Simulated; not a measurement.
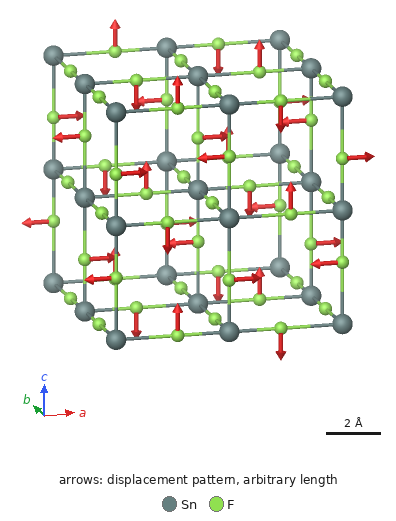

The lowest optical mode of solid SnF$_{3}$, space group Fm-3m (No. 225), at the zone centre. The red arrows are the displacements of the atoms (eigenvector over the root of the mass), of arbitrary overall length and sign. A ball-and-stick model of the conventional cell (4 times the calculation's cell), seen slightly off an axis. Lengths and directions refer to the drawn axes.

Theory: DFT PBE, scalar-relativistic, plane waves, PAW.

The input:
```yaml
crystal:
  lattice:
    - [0.0, 4.4015004481, 4.4015004481]
    - [4.4015004481, 0.0, 4.4015004481]
    - [4.4015004481, 4.4015004481, 0.0]
  atoms:
    - { symbol: Sn, position: [0.0, 0.0, 0.0] }
    - { symbol: Sn, position: [0.5, 0.5, 0.5] }
    - { symbol: F, position: [0.7279646551, 0.2720353449, 0.2720353449] }
    - { symbol: F, position: [0.2720353449, 0.7279646551, 0.2720353449] }
    - { symbol: F, position: [0.2720353449, 0.7279646551, 0.7279646551] }
    - { symbol: F, position: [0.7279646551, 0.2720353449, 0.7279646551] }
    - { symbol: F, position: [0.2720353449, 0.2720353449, 0.7279646551] }
    - { symbol: F, position: [0.7279646551, 0.7279646551, 0.2720353449] }
basis:
  ecutwfc: 420
kpoints:
  mp_grid: { grid: [6, 6, 6] }
hamiltonian:
  xc: pbe
scf:
  occupations: { method: fixed }
output:
  eigenvalues: true
phonons:
  method: dfpt
  dielectric: true
  rigid_motions: translations
  eigenvectors: true
```

Launched with:
```bash
dft run input.yaml --threads 1 --pin off --max-ram 2560MiB --backend cpu --events-out ev --progress --plain --runs-dir out
```

Frequencies are those without the non-analytic (LO–TO) term.

Is this crystal at a minimum with respect to the drawn distortion?

Answer. No. This is the T₁g mode (triply degenerate; one member of the set is drawn) at 0.57i THz, the lowest optical level, silent by symmetry (neither infrared- nor Raman-active). The Sn (4a) and Sn (4b) atoms stay at rest; atoms of one kind move against one another, with no net shift of their sublattice; the F–Sn bond lengths don't change to first order, so for these it is a bending, tilting or sliding motion. The frequency is imaginary, so the structure is unstable against this distortion. Freezing in the drawn pattern lowers the space group from Fm-3m to I4/m (No. 87).

Timing: the PBE phonon run behind this needed 5.7 min (wall time) on one thread of AMD EPYC 7R43 (Zen 3), with a peak memory of 2 GiB. The host was shared, so the time is rough. The program was a development build.
